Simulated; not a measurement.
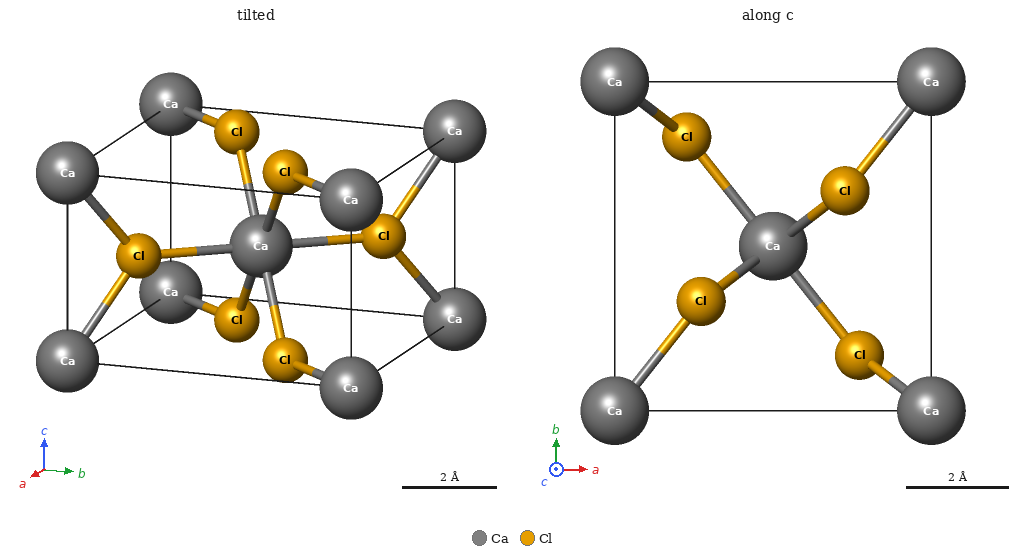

View slightly off an axis and along the c axis, drawn as a ball-and-stick model. The wireframe shows the conventional unit cell.

CaCl2, space group Pnnm (No. 58), a = 6.246 Å, b = 6.492 Å, c = 4.155 Å, α = 90.00°, β = 90.00°, γ = 90.00°. The initial geometry was a structure listed in the Materials Project. Earlier steps of the study may have refined or changed the cell and positions. It was run through an electronic-structure code as a DFT input.

This one geometry was computed with an electronic-structure code (DFT, plane waves, PAW) at six levels of theory: PBE, r2SCAN, LC-wPBE, PBE0, HSE06 and LDA. It was relaxed beforehand with r2SCAN.

Which level gives the highest pressure at this volume, and what does that say about its equilibrium volume?

Answer. Highest: PBE (0.8 GPa), PBE0 (0.4 GPa) and HSE06 (0.5 GPa), which points to the largest equilibrium volume. Lowest, with the smallest volume: LDA (-2.7 GPa). Levels within 0.5 GPa of each other can't be told apart.

How does the band gap change with the level of theory?

Answer. LDA: a gap of 5.16 eV, direct; PBE: a gap of 5.44 eV, direct; r2SCAN: a gap of 6.02 eV, direct; HSE06: a gap of 7.03 eV, direct; PBE0: a gap of 7.79 eV, direct; LC-wPBE: a gap of 12.51 eV, direct.

Collect the results in a table.

Answer.
| level | cutoff (eV) | k-mesh of the run's cell | gap (eV) | pressure (GPa) |
| --- | --- | --- | --- | --- |
| PBE | 420 | 4×4×6 | 5.44 | 0.8 |
| r2SCAN | 500 | 4×4×6 | 6.02 | 0.0 |
| LC-wPBE | 420 | 2×2×4 | 12.51 | 0.3 |
| PBE0 | 420 | 2×2×4 | 7.79 | 0.4 |
| HSE06 | 420 | 2×2×4 | 7.03 | 0.5 |
| LDA | 420 | 4×4×6 | 5.16 | -2.7 |

Gaps are taken on the k-mesh, the band path or extra points of each run.

Time and hardware: 6 timed runs behind this (inputs of 6 atoms) took 4.7 to 42 s of wall time each (median 11 s), on 2 threads of AMD EPYC 7R13 (Zen 3), plus one NVIDIA H100 GPU for 3 of the runs. Of these: LDA single point, 4.7 s on 2 threads; r2SCAN single point, 8.2 s on 2 threads; PBE0 single point, 14 s on one NVIDIA H100 GPU, with 2 threads; LC-wPBE single point, 42 s on one NVIDIA H100 GPU, with 2 threads. This isn't a like-for-like benchmark. The hosts were shared, so the times are rough. The program was a development build.
